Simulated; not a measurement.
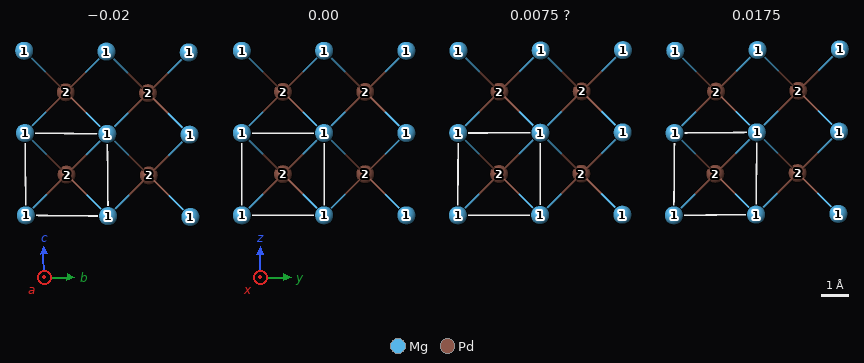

Energy scan for crystalline MgPd (Pm-3m), in which the cell is strained in shear in the yz plane, with the atoms kept at their fractional coordinates. x, y and z are the Cartesian axes of the input. The picture is a ball-and-stick view of the cell of the calculation, repeated 2 × 2 × 2 with one cell outlined, seen along the a axis.

Theory: DFT PBEsol, scalar-relativistic, plane waves, PAW. (plane-wave cutoff 420 eV; k-point mesh 16 × 16 × 16; occupations gaussian; smearing width 0.15 eV; no spin polarisation). Energies (free energies at the smearing named) are counted from the cell as listed in its source, which wasn't relaxed.

```
engineering shear strain  energy change (meV/atom)
                 −0.0200                      1.25
                 −0.0100                      0.32
                  0.0000                      0.00
                  0.0025                      0.02
                  0.0050                      0.08
                  0.0075                         ?
                  0.0125                      0.49
                  0.0150                      0.71
                  0.0175                      0.96
```

> Estimate the missing energy from the other rows, and compare with the calculation.

A straight line between the two neighbours gives 0.22 meV/atom. A cubic through the four nearest rows (0.0025, 0.0050, 0.0125, 0.0150) gives, with Lagrange weights, (−0.3000)(0.02) + (1.0000)(0.08) + (0.5000)(0.49) + (−0.2000)(0.71) = 0.18 meV/atom. The calculation gives 0.18 meV/atom, so the cubic is right to the digits shown and the straight line 0.04 meV/atom too high, as the curve bends upwards here.

The whole profile:

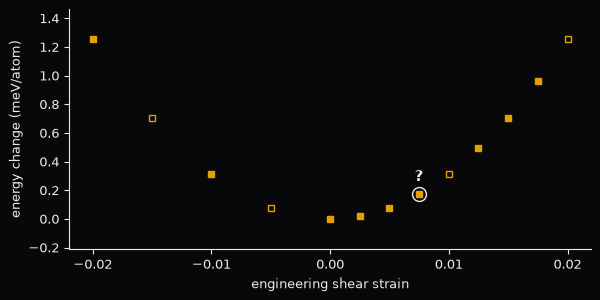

Timing: 9 of the runs behind this (PBEsol single point; inputs of 2 atoms) took 6.7 to 14 s of wall time each (median 13 s), on one thread of Arm Neoverse V1 or Arm Neoverse V2. Launch command: `dft run input.yaml --threads 1 --pin off --max-ram 2560MiB --backend cpu --events-out ev --progress --plain --runs-dir out`. The hosts were shared, so the times are rough. The program was a development build.
